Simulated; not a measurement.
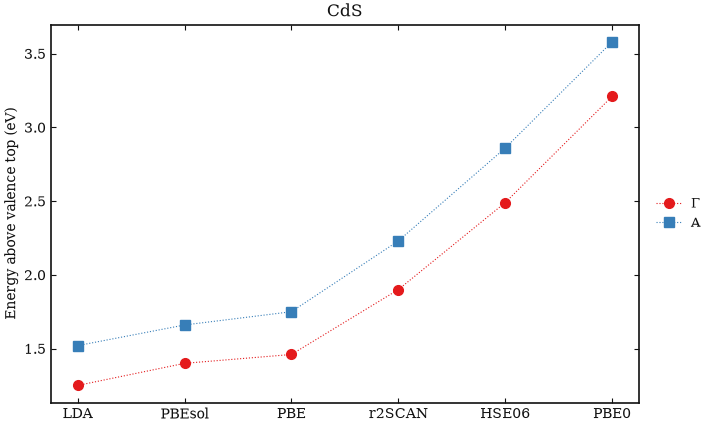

Lowest conduction level at each named k point, counted from the valence-band top at A, by several methods on one cell of CdS, space group P3m1 (No. 156), 2 atoms in the cell; a = 4.261 Å, c = 5.804 Å (hexagonal axes). All runs are with spin-orbit coupling and carry no moments.

Does PBE0 shift these levels rigidly from PBE?

Answer. The shifts are +1.75 eV at Γ and +1.83 eV at A: a spread of 0.08 eV on a mean of 1.79 eV, so one shift describes them well.

How do the methods rank at Γ?

Answer. From low to high: LDA 1.25, PBEsol 1.40, PBE 1.46, r2SCAN 1.90, HSE06 2.49, PBE0 3.21 eV.

Do the methods agree on which of these conduction levels is lowest?

Answer. Yes: all put it at Γ.

| method | program | Γ (eV) | A (eV) |
| --- | --- | --- | --- |
| LDA | unnamed code | 1.25 | 1.52 |
| PBEsol | unnamed code | 1.40 | 1.66 |
| PBE | unnamed code | 1.46 | 1.75 |
| r2SCAN | unnamed code | 1.90 | 2.23 |
| HSE06 | unnamed code | 2.49 | 2.86 |
| PBE0 | unnamed code | 3.21 | 3.58 |

Settings. LDA: built-in PAW, 5×5×4 k mesh, 420 eV cutoff, Fermi-Dirac smearing of 0.05 eV. PBEsol: built-in PAW, 5×5×4 k mesh, 420 eV cutoff, Fermi-Dirac smearing of 0.05 eV. PBE: built-in PAW, 5×5×4 k mesh, 420 eV cutoff, Fermi-Dirac smearing of 0.05 eV. r2SCAN: built-in PAW, 5×5×4 k mesh, 500 eV cutoff, Fermi-Dirac smearing of 0.05 eV. HSE06: built-in PAW, 3×3×2 k mesh, 420 eV cutoff, Fermi-Dirac smearing of 0.05 eV. PBE0: built-in PAW, 3×3×2 k mesh, 420 eV cutoff, Fermi-Dirac smearing of 0.05 eV.

The usual form of CdS is wurtzite or zincblende. LDA, PBEsol, r2SCAN, HSE06 and PBE0: the PAW data sets were made with another functional. LDA, GGA and most meta-GGA functionals understate gaps. HSE06 and PBE0: the k mesh is coarse, so the values aren't converged, least of all with exact exchange.

Timing: 6 timed runs behind this (inputs of 2 atoms) needed 18 to 76 s of wall time each (median 30 s), on 2 threads of various AMD EPYC and Arm Neoverse processors, plus one NVIDIA H100 GPU for one of the runs. For example: PBE0 single point with spin-orbit coupling, 18 s on one NVIDIA H100 GPU, with 2 threads; LDA band structure with spin-orbit coupling, 25 s on 2 threads; HSE06 single point with spin-orbit coupling, 34 s on 2 threads; r2SCAN band structure with spin-orbit coupling, 76 s on 2 threads. This isn't a like-for-like benchmark. The hosts were shared with other jobs. The program was a development build.
